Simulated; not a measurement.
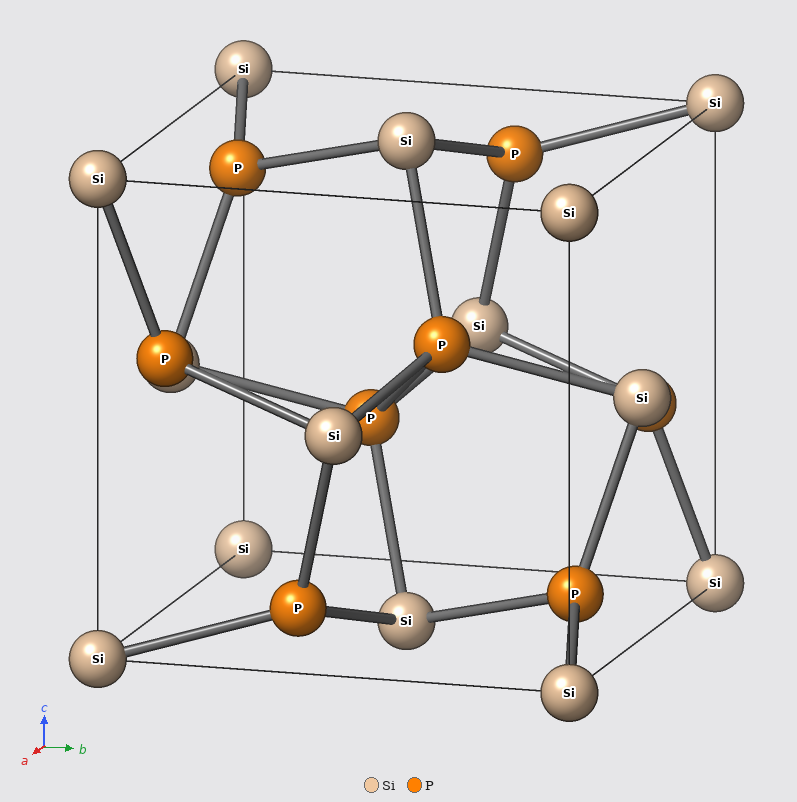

Shown here is a ball-and-stick view of the crystal, taken slightly off an axis. The lines enclose the conventional unit cell; boundary atoms appear with their images.

Unit-cell dimensions: a = 5.725 Å, b = 5.725 Å, c = 5.725 Å, α = 90.00°, β = 90.00°, γ = 90.00°.

The composition is SiP2.

> Identify the space group.

Pa-3 (No. 205), with Si on 4a and P on 8c.

> Give the prototype.

Pyrite.

> Which atoms are bonded to P?

Each P has three Si and one P in a distorted tetrahedral arrangement (about 2.4 Å to Si, 2.2 Å to P).

The initial geometry was a structure as deposited in the Crystallography Open Database. Earlier steps of the study may have refined or changed the cell and positions. It went into a calculation with the program.

Run time: the r2SCAN single point behind this (12 atoms in its input) took 4 s (wall time) on 4 threads of Arm Neoverse V2, with a peak memory of 0.89 GiB. The host was shared, and the program was a development build.
